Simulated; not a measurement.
Input of the run:

```
crystal:
  lattice:
    - [3.59326724, 0.0, 0.0]
    - [-1.79663362, 3.11185852, 0.0]
    - [0.0, 0.0, 5.79080258]
  atoms:
    - { symbol: Zr, position: [0.0, 0.0, 0.0] }
    - { symbol: S, position: [0.33333, 0.66667, 0.2492] }
    - { symbol: S, position: [0.66667, 0.33333, 0.7508] }
  symmetry: { tolerance: 0.0003 }
kpoints:
  mp_grid: { grid: [11, 11, 6], shift: [0, 0, 0] }
  band_path:
    path:
      - [0.0, 0.0, 0.0]
      - [0.5, 0.0, 0.0]
      - [0.33333333, 0.33333333, 0.0]
      - [0.0, 0.0, 0.0]
      - [0.0, 0.0, 0.5]
      - [0.5, 0.0, 0.5]
      - [0.33333333, 0.33333333, 0.5]
      - [0.0, 0.0, 0.5]
      - [0.5, 0.0, 0.5]
      - [0.5, 0.0, 0.0]
      - [0.33333333, 0.33333333, 0.5]
    npoints: 6
magnetization:
  spin_polarized: false
scf:
  occupations: { method: fermi_dirac }
  lower_state_search: "off"
  max_iter: 200
hamiltonian:
  pseudopotentials: { kind: paw }
  xc: pbesol
basis:
  ecutwfc: 420
  fft_grid_basis: typed
output:
  forces: true
  stress: true
  eigenvalues: true
  bader: true
  populations: true
  elf: true
  write_potential: true
  volumetric_format: npy
  dos:
    e_range: [-12, 8]
    de: 0.05
    projected: { site_lists: { S: [S], Zr: [Zr] } }
checkpoint:
  read: saved_state
```

What will the band structure look like? The path is Γ–M–K–Γ–A–L–H–A–L–M–H.

The bands leave a gap. The gap along this path is 0.69 eV and indirect, from the valence-band top between Γ and M to the conduction-band bottom at L; the smallest direct gap is 1.51 eV, at Γ. The top valence band spans 2.0 eV and the lowest conduction band 1.7 eV. The direct gaps are 3.75 eV at K, 1.51 eV at Γ and 1.71 eV at A.

The atoms aren't at rest in this cell (largest force 0.3 eV/Å), so the relaxed material can differ.

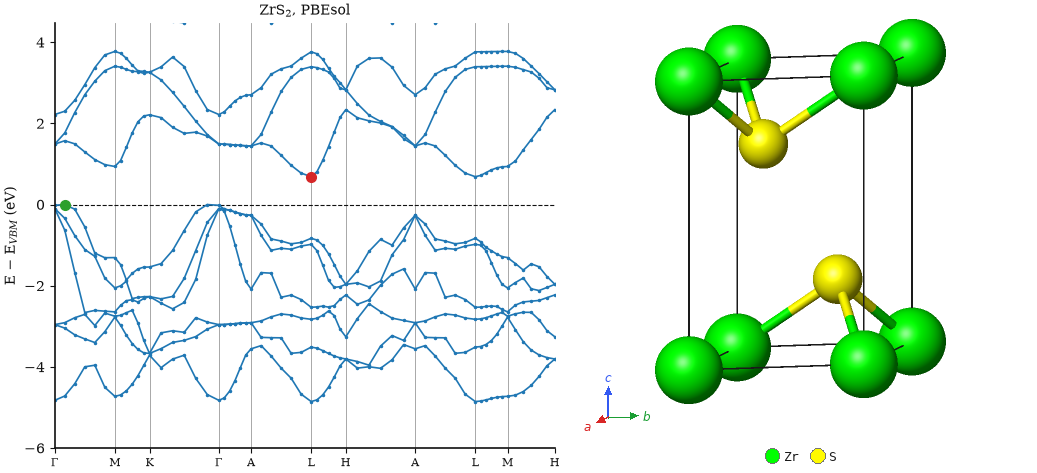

Band structure, beside the structure. Energies are counted from the top of the valence band. The path runs straight from each named point to the next. The path has few k points, so lines between them are rough.

Source: calculation with the program.

The run behind this (3 atoms in its input) took 35 s on one thread (processor not recorded). The program was a development build.
